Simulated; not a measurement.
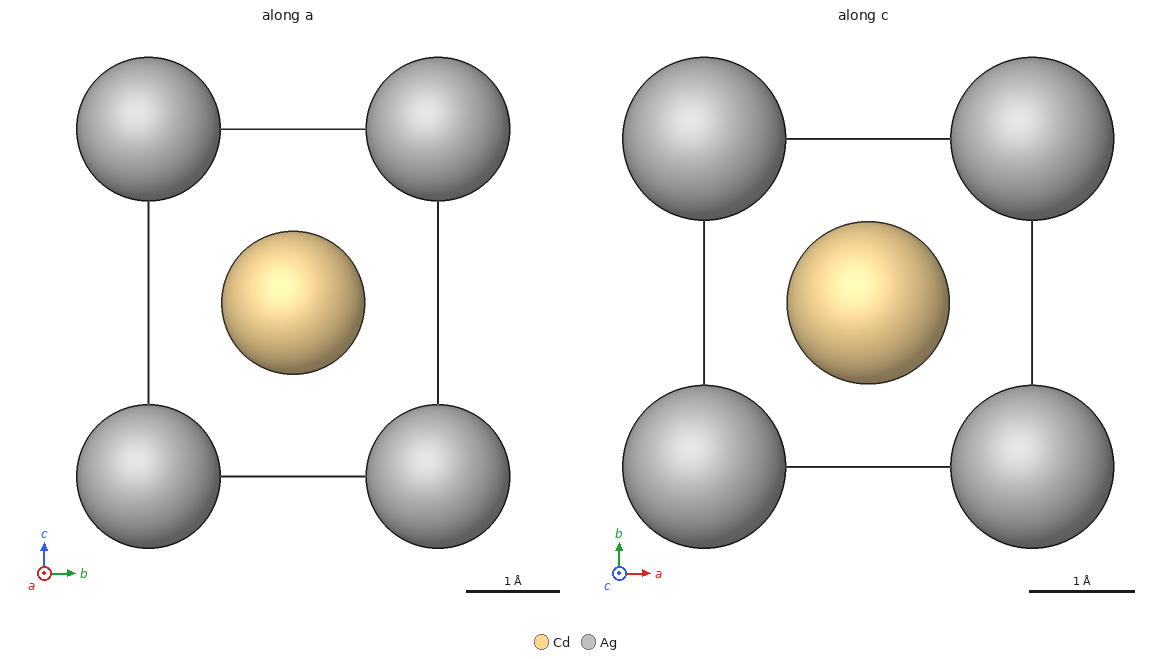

This spheres-only model is shown along the a axis and along the c axis. The simulation cell is outlined; an atom on or near a face, edge or corner is repeated at each equivalent position.

Full input:
```yaml
crystal:
  lattice:
    - [3.1336499762, 0.0, 0.0]
    - [0.0, 3.1336499762, 0.0]
    - [0.0, 0.0, 3.7603799714]
  atoms:
    - { symbol: Cd, position: [0.5, 0.5, 0.5] }
    - { symbol: Ag, position: [0.0, 0.0, 0.0] }
basis:
  ecutwfc: 420
kpoints:
  mp_grid: { grid: [16, 16, 16] }
hamiltonian:
  xc: lda
scf:
  occupations: { method: gaussian, width: 0.15 }
output:
  forces: true
  stress: true
  eigenvalues: true
```
Run as:
```sh
dft run input.yaml --threads 1 --pin off --max-ram 1228MiB --backend cpu --events-out ev --progress --plain --runs-dir out
```

Results below were computed with DFT LDA, scalar-relativistic, plane waves, PAW; the settings were an energy cutoff of 420 eV, Brillouin-zone sampling on a 16×16×16 mesh, Gaussian smearing of 0.15 eV, no spin polarisation.

Classify it as metallic or gapped, with the value.

No gap: in this calculation bands cross the Fermi level.

Is the cell compressed or stretched against its equilibrium volume?

The computed pressure is -5.8 GPa (stretched: it would shrink).

The structure comes from a structure as deposited in the Crystallography Open Database. The cell was then strained or its atoms displaced on purpose. It was run through an electronic-structure code as a DFT input.

At this level of theory the cell isn't at rest (stretched, at -6 GPa), so its distances can differ from those at equilibrium, the more so the softer the solid.

Time and hardware: the LDA single point behind this (2 atoms in its input) needed 18 s of wall time on one thread (processor not recorded). The program was a development build.
